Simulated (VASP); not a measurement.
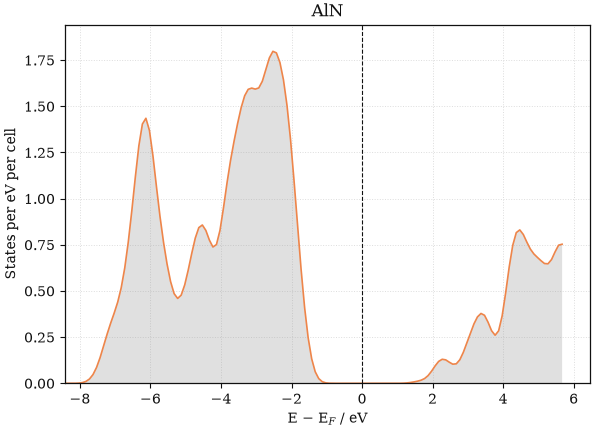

Density of states. Energies are counted from the Fermi level, put mid-gap where there is a gap. The DOS curve is built from the levels of the k mesh with Gaussians 0.55 eV wide, which also blur the band edges; ripples of that width can come from the mesh.

System: zincblende AlN, space group F-43m, 2 atoms in the primitive cell.

```cif
data_structure
_symmetry_space_group_name_H-M 'F-43m'
_symmetry_Int_Tables_number 216
_cell_length_a 4.3766
_cell_length_b 4.3766
_cell_length_c 4.3766
_cell_angle_alpha 90.000
_cell_angle_beta 90.000
_cell_angle_gamma 90.000
_cell_volume 83.83
loop_
_atom_site_label
_atom_site_type_symbol
_atom_site_symmetry_multiplicity
_atom_site_Wyckoff_symbol
_atom_site_fract_x
_atom_site_fract_y
_atom_site_fract_z
_atom_site_occupancy
Al1 Al 4 a 0.00000 0.00000 0.00000 1
N1 N 4 c 0.25000 0.25000 0.25000 1
```

Computed with VASP 6.6.1: PBE, VASP PAW PBE potentials, release 64 (Al, N), no spin polarisation, no spin-orbit coupling, 10×10×10 k mesh, 520 eV cutoff, Gaussian smearing of 0.03 eV.

Metal or insulator, going by the density of states?

There is a gap; over the k points computed it is 3.31 eV (indirect; the smallest direct gap on the k mesh is 4.14 eV).

LDA, GGA and most meta-GGA functionals understate gaps. The cell is at 3 GPa in this functional. The usual form of AlN is wurtzite. The cell was derived from a database entry in an earlier step, so it needn't be the measured one.

Time and hardware: the PBE band structure behind this (2 atoms in its input) took 13 s of wall time on one MPI rank of Intel Xeon Platinum 8488C (Sapphire Rapids). Launch command: `mpirun -np 1 vasp_std > vasp.out`. The host was shared, so the time is rough.
